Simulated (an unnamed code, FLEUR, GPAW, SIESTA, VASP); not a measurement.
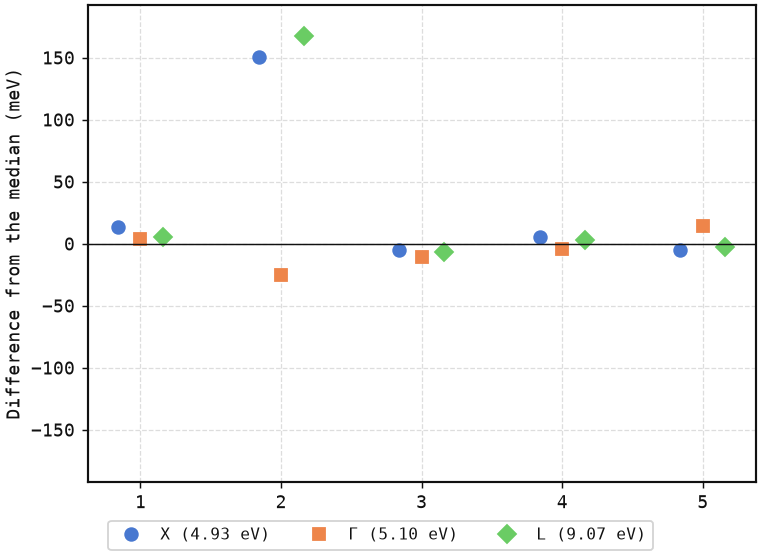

Lowest conduction level at each named k point, counted from the valence-band top at Γ, for antifluorite-type Li₂O, space group Fm-3m (No. 225), 3 atoms in the primitive cell; cubic a = 4.654 Å. Five programs ran PBE (no spin polarisation, no spin-orbit coupling) on the same cell and 10×10×10 k mesh. The plot shows each result less the median of the plane-wave and all-electron runs, which the legend gives.

### The programs are the unnamed code, FLEUR, GPAW, SIESTA and VASP. Which number lies farthest out, and which program is it likely to be?

Number 2, off by +167 meV at L; it is SIESTA (local basis). The numbers: 1 the unnamed code; 2 SIESTA; 3 GPAW; 4 FLEUR; 5 VASP.

The plane-wave and all-electron programs (unnamed code, FLEUR, GPAW and VASP) agree within 26 meV at these points; their potentials differ as well, also in the shells treated as valence. SIESTA departs by up to +167 meV (at L).

```
program          kind  valence electrons  X (eV)  Γ (eV)  L (eV)
 unnamed  plane waves                 12   4.948   5.106   9.073
 SIESTA   local basis                 12   5.085   5.077   9.235
   GPAW   plane waves                  8   4.929   5.091   9.061
  FLEUR  all-electron                  –   4.940   5.098   9.071
   VASP   plane waves                 12   4.929   5.116   9.065
```

Settings. Unnamed-code PAW, 420 eV cutoff, Fermi-Dirac smearing of 0.05 eV (unnamed code). PseudoDojo 0.4 standard (PBE files), Fermi-Dirac smearing of 0.05 eV (SIESTA 5.4.2). GPAW PAW data sets (gpaw-data 1.2.1), 800 eV cutoff, Fermi-Dirac smearing of 0.05 eV (GPAW 26.7.0). all-electron, Fermi-Dirac smearing of 0.05 eV (FLEUR MaX-R8.1 (patched build s14)). VASP PAW PBE potentials, release 64 (O, Li_sv), 520 eV cutoff, Fermi-Dirac smearing of 0.05 eV (VASP 6.6.1).

LDA, GGA and most meta-GGA functionals understate gaps. The cell comes from a database of computed structures, and whether it is the stable form of this composition wasn't checked. SIESTA: the basis of atomic orbitals isn't converged, which shifts gaps and empty levels.

How long it took:

- unnamed code: 1.9 s of wall time on 1 thread of an Intel Xeon at 2.3 GHz, started by `dft run input.yaml --threads 1 --pin off --max-ram 3584MiB --backend cpu --events-out ev --progress --plain --runs-dir out`.
- FLEUR: on 1 thread of an Intel Xeon 6975P-C (Granite Rapids), started by `inpgen -f crystal.txt -profile fastHighL; fleur`.
- GPAW: on 1 thread of an Intel Xeon Platinum 8375C (Ice Lake), started by `OMP_NUM_THREADS=1 python run.py`.
- SIESTA: on 1 thread of an Arm Neoverse V1, started by `siesta < Li2O.fdf > Li2O.out 2>&1`.
- VASP: on 1 core of an AMD EPYC 7R13 (Zen 3), started by `mpirun -np 1 vasp_std > vasp.out`.

Each run was timed once on a host shared with other jobs, which can slow it. A time includes anything else that the run computed. The unnamed code was a development build.
